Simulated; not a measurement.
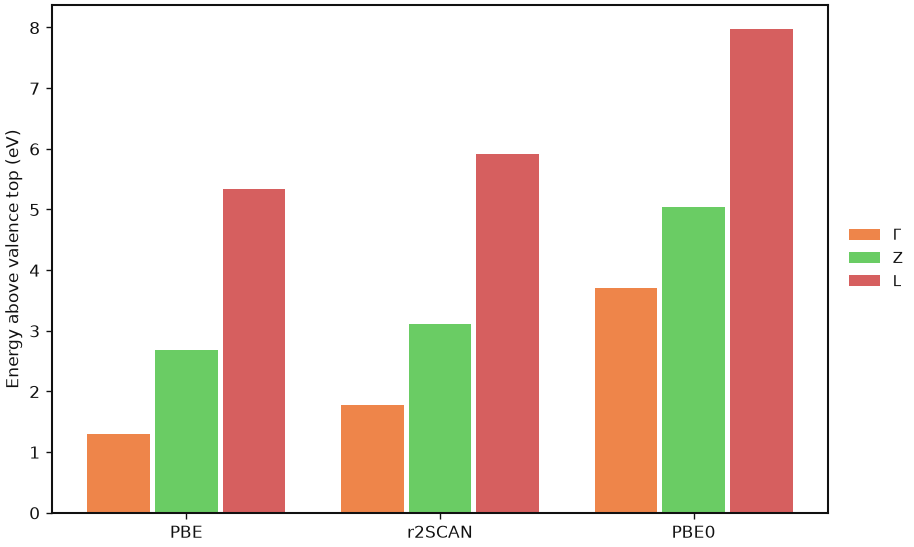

Lowest conduction level at each named k point, counted from the valence-band top at Γ, by several methods on one cell of ZnInGaO4, space group R3m (No. 160), 7 atoms in the primitive cell, relaxed with r2SCAN; a = 3.310 Å, c = 25.764 Å (hexagonal axes). All runs are without spin-orbit coupling and carry no moments. In reduced coordinates of the cell that was run, Z is (0.5, 0.5, 0.5) and L is (0.5, 0, 0). The cell is at 7 GPa in PBE.

```csv
method,program,Γ (eV),Z (eV),L (eV)
PBE,unnamed code,1.29,2.68,5.34
r2SCAN,unnamed code,1.77,3.11,5.92
PBE0,unnamed code,3.71,5.04,7.97
```

**One method is left out: HSE06. Predict its row. It was run as: HSE06, built-in PAW set, 6×6×6 k mesh, 420 eV cutoff, fixed occupations.**

HSE06 screens off the long-range part of PBE0's exact exchange, so it lies between PBE and PBE0, here 0.70 eV under PBE0 at Γ. HSE06 gives 3.01 eV at Γ, 4.31 eV at Z and 7.22 eV at L, which is +1.72 eV from PBE at Γ.

**Does HSE06 shift these levels rigidly from PBE?**

The shifts are +1.72 eV at Γ, +1.63 eV at Z and +1.88 eV at L, and at points that aren't plotted +1.90 eV (F), +2.13 eV (B) and +2.12 eV (Q): over the named points that both runs hold, a spread of 0.50 eV on a mean of 1.90 eV, so one shift doesn't describe them.

**How do the methods rank at Γ?**

From low to high: PBE 1.29, r2SCAN 1.77, HSE06 3.01, PBE0 3.71 eV.

Settings. PBE: built-in PAW set, 10×10×10 k mesh, 420 eV cutoff, Fermi-Dirac smearing of 0.02 eV. r2SCAN: built-in PAW set, 10×10×10 k mesh, 500 eV cutoff, fixed occupations. PBE0: built-in PAW set, 6×6×6 k mesh, 420 eV cutoff, fixed occupations.

The cell comes from a database of computed structures, and whether it is the stable form of this composition wasn't checked. r2SCAN, HSE06 and PBE0: the PAW data sets were made with another functional. LDA, GGA and most meta-GGA functionals understate gaps. HSE06 and PBE0: the k mesh is thin for exact exchange. In reduced coordinates of the cell that was run, F is (0.5, 0.5, 0), B is (0.825, 0.5, 0.175) and Q is (0.663, 0.337, 0).

Wall-clock times with 7 atoms in the input: PBE band structure, 11 s; r2SCAN single point, 22 s; PBE0 single point, 2.9 min; HSE06 single point, 4.9 min. They ran on 4 threads of Intel Xeon Platinum 8488C (Sapphire Rapids). Launch command: `dft run input.yaml --threads 4 --pin off --max-ram 5529MiB --backend cpu --events-out ev --progress --plain --runs-dir out`. Each time covers all that its run computed. The hosts were shared, so the times are rough. The program was a development build.
